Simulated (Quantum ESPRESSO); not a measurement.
System: TePtSe (space group P3m1).

Calculation (Quantum ESPRESSO 7.5): plane-wave DFT, no spin polarisation; energies at scaled volumes of the given cell, shape and fractions fixed, counted from the fit's minimum, third-order Birch-Murnaghan fit. All runs: no spin polarisation.

occupations Fermi–Dirac; smearing width 0.05 eV.

Settings that differ: LDA: density cutoff 4900 eV, wave cutoff 612 eV, k mesh 8×8×5, potentials GBRV-1.5-LDA; PBEsol: density cutoff 4900 eV, wave cutoff 612 eV, k mesh 8×8×5, potentials GBRV-1.5-PBEsol; r2SCAN: density cutoff 3810 eV, wave cutoff 952 eV, k mesh 4×4×3, potentials SG15-PBE-1.2.

What does the calculation give for the pressure against volume, with one curve for each functional? The cases: LDA; PBEsol; r2SCAN.

The fitted equilibrium volumes, smallest first, are LDA 22.766, PBEsol 23.173, r2SCAN 23.480 Å³/atom. The fitted bulk moduli, smallest first, are r2SCAN 110.5, PBEsol 114.9, LDA 122.0 GPa. For LDA, the pressure falls from 3.50 GPa at volume 22.14 Å³/atom to −9.07 GPa at 24.96 Å³/atom, and changes sign near 22.74 Å³/atom. For PBEsol, the pressure falls from 5.76 GPa at volume 22.14 Å³/atom to −7.21 GPa at 24.96 Å³/atom, and changes sign near 23.15 Å³/atom. For r2SCAN, the pressure falls from 7.49 GPa at volume 22.14 Å³/atom to −5.85 GPa at 24.96 Å³/atom, and changes sign near 23.47 Å³/atom.

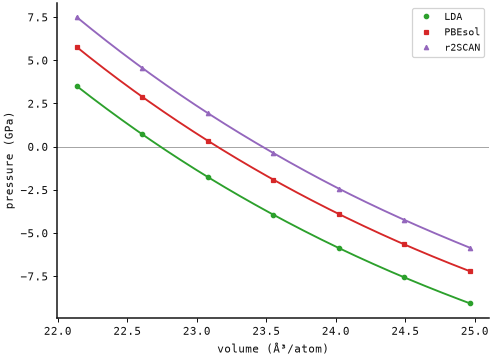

Limits of the calculation: coarse k mesh (r2SCAN); potentials made for another functional (r2SCAN); spin-orbit coupling left out, heavy elements; the atomic fractions, and in a volume scan the shape, are frozen while scaling, which makes layered, chain and framework solids too stiff.

Wall times with 3 atoms in the input: PBEsol single point (7 runs), 19 to 24 s each; LDA single point (7 runs), 19 to 24 s each; r2SCAN single point (7 runs), 80 to 95 s each; PBEsol equation of state, 2.4 min; LDA equation of state, 2.4 min; r2SCAN equation of state, 10 min. They ran on 2 MPI ranks of Intel Xeon 6975P-C (Granite Rapids). Launch command: `OMP_NUM_THREADS=1 mpirun -n 2 pw.x -nk 2 -in pw.in > pw.out`. Each time covers all that its run computed. The hosts were shared, so the times are rough.
